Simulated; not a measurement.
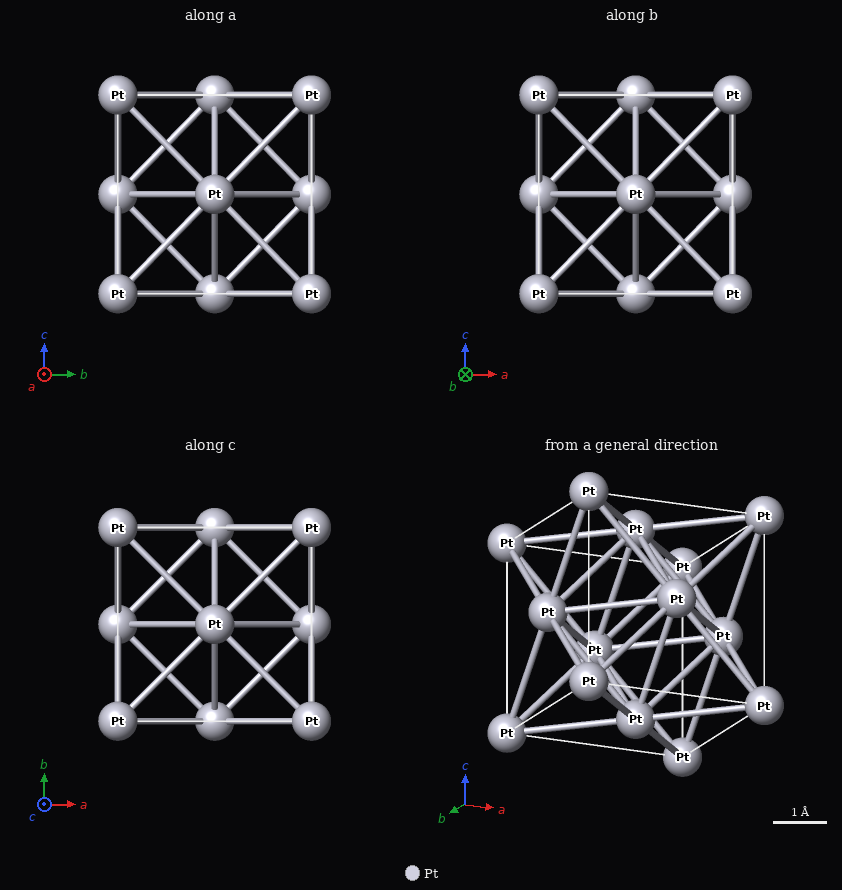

Ball-and-stick drawing of the structure, looking along the a axis, along the b axis, along the c axis and from a general direction. Lines trace the edges of the drawn cell (a repeat of the simulation cell).

Cell: a = 3.72 Å, b = 3.72 Å, c = 3.82 Å, α = 90.00°, β = 90.00°, γ = 90.00°.

Contacts drawn as bonds: Pt–Pt up to 2.95 Å (cut-off distances).

**What is the number of atoms per cell?**

4 (platinum), counting shared atoms by their share.

**What extended units do the bonds make?**

The bonds build a three-dimensional framework.

**Which higher symmetry does the arrangement come close to?**

Strictly the space group is I4/mmm (No. 139, within 0.01 Å). It is a distorted form of a face-centred cubic structure, space group Fm-3m (No. 225) within 0.25 Å: face-centred cubic (Cu type).

The model was built from a measured structure from the Crystallography Open Database. The cell was then strained or its atoms displaced on purpose. It was the input of a calculation with the program.

At this level of theory the run's own cell isn't at rest (compressed, at 66 GPa), so its distances can differ from those at equilibrium, the more so the softer the solid.

The PBE single point behind this took 18 s of wall time on one thread of Intel Xeon at 2.5 GHz (Skylake/Cascade Lake), with a peak memory of 0.41 GiB. Command: `dft run input.yaml --threads 1 --pin off --max-ram 2560MiB --backend cpu --events-out ev --progress --plain --runs-dir out`. The host was shared, and the program was a development build.
